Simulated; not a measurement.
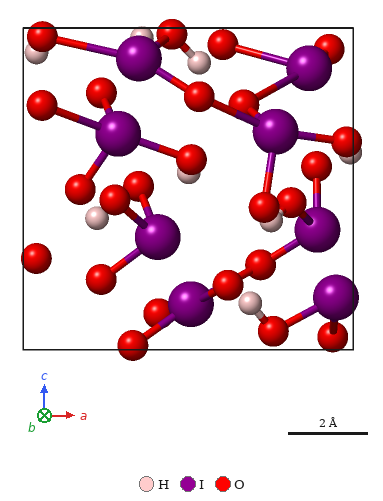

Starting frame of a dynamics run of a 40-atom cell of HIO3. It starts from the last geometry of an earlier run, with fresh velocities. The picture is a ball-and-stick view of the simulation cell, seen along the b axis. Bonds to atoms that aren't drawn are left out.

These are results of an electronic-structure code, DFT PBE-D3(BJ), scalar-relativistic, plane waves, PAW, not measurements.

The input:
```yaml
accuracy: low
crystal:
  lattice:
    - [-5.830766, -6.008204, 0.0]
    - [5.830766, -6.008204, 0.0]
    - [0.0, 0.0, 8.164243]
  atoms:
    - { symbol: H, position: [-0.01293899, 0.35443304, 0.60915439] }
    - { symbol: H, position: [0.74749181, 0.47973236, 0.39796368] }
    - { symbol: H, position: [0.0362387, 0.75094799, 0.91990739] }
    - { symbol: H, position: [0.35566373, 0.4496838, -0.03543325] }
    - { symbol: I, position: [0.28379731, 0.63842883, 0.66719187] }
    - { symbol: I, position: [0.88772435, 0.75263184, 0.36919616] }
    - { symbol: I, position: [0.86257581, 0.55694191, 0.87067245] }
    - { symbol: I, position: [0.94380133, 0.13389936, 0.15854232] }
    - { symbol: O, position: [0.03579297, 0.95588623, 0.27993524] }
    - { symbol: O, position: [0.05317011, 0.51281415, 0.75542335] }
    - { symbol: O, position: [0.23223773, 0.26168639, 0.2147737] }
    - { symbol: O, position: [0.66461253, 0.32121573, 0.75726471] }
    - { symbol: O, position: [0.32832136, 0.57051086, 0.00981209] }
    - { symbol: O, position: [0.92299899, 0.74888076, 0.92960592] }
    - { symbol: O, position: [0.80813994, 0.55365593, 0.45343186] }
    - { symbol: O, position: [-0.02405418, 0.23770419, 0.6422316] }
    - { symbol: O, position: [0.05426214, 0.10783077, 0.96900258] }
    - { symbol: O, position: [0.93420085, 0.41215745, 0.03628218] }
    - { symbol: O, position: [0.88503334, 0.84930584, 0.56559173] }
    - { symbol: O, position: [0.16869592, 0.71094254, 0.49409355] }
    - { symbol: H, position: [0.49765499, 0.78183556, 0.54736428] }
    - { symbol: H, position: [0.21968257, 0.96766801, 0.40507536] }
    - { symbol: H, position: [0.52909672, 0.32912052, 0.88807424] }
    - { symbol: H, position: [0.68425276, 1.0287333, 0.1407313] }
    - { symbol: I, position: [0.76094708, 0.15684063, 0.67382491] }
    - { symbol: I, position: [0.40358669, 0.19655993, 0.3464148] }
    - { symbol: I, position: [0.34655119, 0.06886422, 0.9011923] }
    - { symbol: I, position: [0.50424698, 0.64579009, 0.13798276] }
    - { symbol: O, position: [0.61692466, 0.45688722, 0.19693694] }
    - { symbol: O, position: [0.52947964, 1.02099153, 0.78248614] }
    - { symbol: O, position: [0.7154713, 0.81718843, 0.2601829] }
    - { symbol: O, position: [0.23296558, 0.8169691, 0.79428681] }
    - { symbol: O, position: [0.75401008, 0.09128843, 0.05369825] }
    - { symbol: O, position: [0.44664189, 0.2746827, 0.97642696] }
    - { symbol: O, position: [0.27382104, 1.05400962, 0.46190897] }
    - { symbol: O, position: [0.50582677, 0.68031562, 0.58696573] }
    - { symbol: O, position: [0.60124429, 0.66235883, 0.94423064] }
    - { symbol: O, position: [0.40676121, 0.98548751, 0.10826582] }
    - { symbol: O, position: [0.34567526, 0.34535571, 0.50403619] }
    - { symbol: O, position: [0.72615018, 0.10514562, 0.43861621] }
basis:
  ecutwfc: 420.0
kpoints:
  mp_grid: { grid: [1, 1, 1] }
hamiltonian:
  xc: pbe
  dispersion: d3bj
scf:
  occupations: { method: fermi_dirac, width: 0.05 }
  lower_state_search: "off"
md:
  timestep: 0.5
  n_steps: 400
  ensemble: nvt_langevin
  temperature: 1950.0
  initial_velocities: maxwell_boltzmann
  seed: 799510
  friction: 0.05
```

Command:
```bash
dft run input.yaml --threads 2 --pin off --max-ram 5120MiB --backend cpu --events-out ev --progress --plain --runs-dir out
```

Predict how the run goes.

Over the second half the temperature averages 1934 K (spread ±194 K). The potential energy is still drifting at the end, so the run hasn't reached equilibrium. The potential energy in the second half lies on average 80.7 meV per atom above the first frame. In the second half of the run the atoms are, in the root-mean-square, this far from where they began (common drift taken out): H 1.41 Å, O 0.59 Å, I 0.40 Å. Against the typical shortest distance between atoms in the first frame, about 1.8 Å these are large excursions, but over 200 fs one can't yet tell strong vibration from the start of diffusion. 4 of the 40 free atoms end more than three quarters of that spacing from the start. Bond changes: 2 H–O bonds form between 120 fs and 198 fs; one I–O bond forms at about 160 fs; one H–O bond breaks at about 173 fs.

Along the run (each row but the first and the last is the mean over the interval that it begins):

```csv
time (fs),potential energy (meV/atom),T (K)
0.0,0.0,1901
25.0,50.8,1804
50.0,42.9,1729
75.0,53.6,2014
100.0,56.1,1904
125.0,61.8,1997
150.0,99.2,1844
175.0,105.1,1991
200.0,109.8,1844
```

The paths of the atoms:

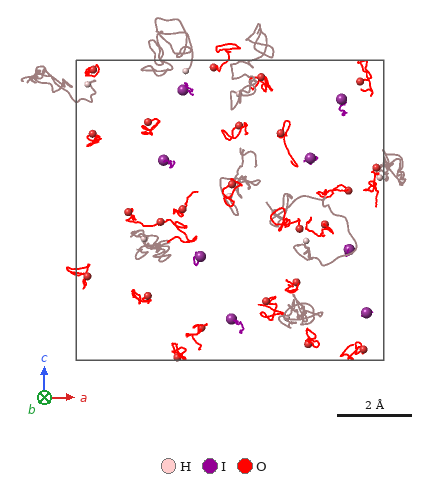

Limits of the set-up: the program's low-accuracy preset was used.

The run took 29 min on 2 threads of Arm Neoverse V1 (shared host), peak memory 0.72 GiB.
